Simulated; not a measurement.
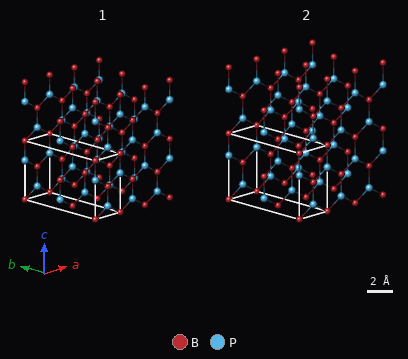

Two geometries of solid BP (a generated structure, set up in Fmm2) (coarse preliminary run), drawn at one scale. One is the start of a relaxation, the other its converged end. Style: ball-and-stick. Shown: the conventional cell (4 times the calculation's cell), repeated 3 × 1 × 2 with one cell outlined, from a free direction. Lengths and directions refer to the drawn axes.

Theory: DFT r2SCAN, scalar-relativistic, plane waves, PAW. Settings: plane-wave cutoff 500 eV; k-point mesh 8 × 8 × 8; occupations gaussian; smearing width 0.1 eV; no spin polarisation; cell and atoms relaxed; force threshold 0.05 eV/Å; at most 60 steps.

Q: Which of the two is the end point?

A: Structure 2 is the relaxed one. Case: N → P on all its sites, cell and atoms relaxed. The energy falls by 910 meV per atom in 4 accepted moves (5 points after the start). Largest force component: 0.037 eV/Å at the start, 0.00067 eV/Å at the end. The pressure goes from 64.30 to 0.07 GPa. The SCF was repeated once at an unchanged geometry on a basis and grid sized afresh for the cell, which shifted the energy by 1.1 meV per atom at most. No atom moves by more than 0.005 Å relative to the cell. Cell: a 2.847 → 3.204 Å (+12.5 %), b 7.927 → 7.935 Å (+0.1 %), c 4.927 → 5.546 Å (+12.6 %). Volume +26.8 %. Near-neighbour distances that change, for instance: P–P 2.845 → 3.203 Å, B–P 1.643 → 1.849 Å. The space group stays Fmm2 (No. 42).

Time and hardware: the r2SCAN cell relaxation behind this (2 atoms in its input) took 34 s on one thread (processor not recorded). The command was `dft run input.yaml --threads 1 --pin off --max-ram 1331MiB --backend cpu --events-out ev --progress --plain --runs-dir out`. The program was a development build.
